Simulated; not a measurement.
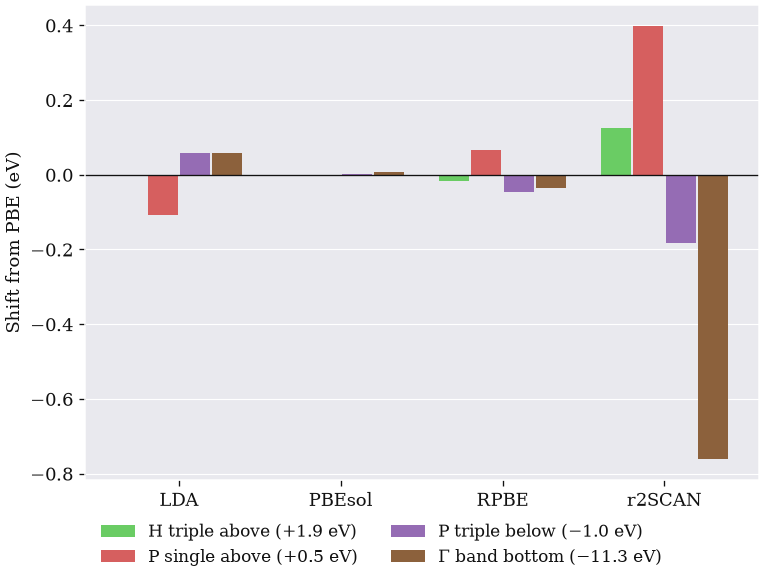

Levels near the Fermi level of bcc Al, space group Im-3m, 1 atom in the primitive cell (cubic a = 3.182 Å), a metal, by five methods on one cell, as shifts from PBE. Each level is counted from the Fermi level of its run and named by k point, degeneracy (spin aside) and side; the legend gives its PBE energy; the band bottom is the lowest valence level above the core-like shells. The cell is at 4 GPa in PBE.

**Which method departs most from PBE, and how?**

r2SCAN: it moves H triple above by +0.12 eV, P single above by +0.40 eV, P triple below by −0.18 eV and Γ band bottom by −0.76 eV. At these levels the other methods stay within 0.11 eV of PBE.

**How does the occupied bandwidth compare?**

The Fermi level lies 11.22 eV (LDA), 11.28 eV (PBE), 11.27 eV (PBEsol), 11.31 eV (RPBE) and 12.04 eV (r2SCAN) above the band bottom.

```csv
method,H triple above (eV),P single above (eV),P triple below (eV),Γ band bottom (eV)
LDA,1.92,0.43,−0.95,−11.22
PBE,1.92,0.54,−1.01,−11.28
PBEsol,1.92,0.54,−1.00,−11.27
RPBE,1.91,0.61,−1.05,−11.31
r2SCAN,2.05,0.94,−1.19,−12.04
```

Settings. LDA: all-electron LAPW, 12×12×12 k mesh, Gaussian smearing of 0.05 eV. PBE: all-electron LAPW, 12×12×12 k mesh, Fermi-Dirac smearing of 0.05 eV. PBEsol: all-electron LAPW, 12×12×12 k mesh, Fermi-Dirac smearing of 0.05 eV. RPBE: all-electron LAPW, 12×12×12 k mesh, Gaussian smearing of 0.02 eV. r2SCAN: all-electron LAPW, 12×12×12 k mesh, Fermi-Dirac smearing of 0.05 eV. No run carries moments or holds spin-orbit coupling.

This isn't the form of Al at room conditions, which is fcc. The meshes or smearings differ, which moves the Fermi levels by some hundredths of an eV or more.

Wall time of the runs: LDA single point, 2 s; PBE single point, 2.1 s; RPBE single point, 2.1 s; r2SCAN single point, 2.3 s; PBEsol band structure, 2.6 s. They ran on one thread of various AMD EPYC, Arm Neoverse and Intel Xeon processors. Launch command of the longest: `dft run input.yaml --threads 1 --pin off --max-ram 3072MiB --backend cpu --events-out ev --progress --plain --runs-dir out`. The times give a sense of scale, and aren't a controlled comparison. The hosts were shared with other jobs. The program was a development build.
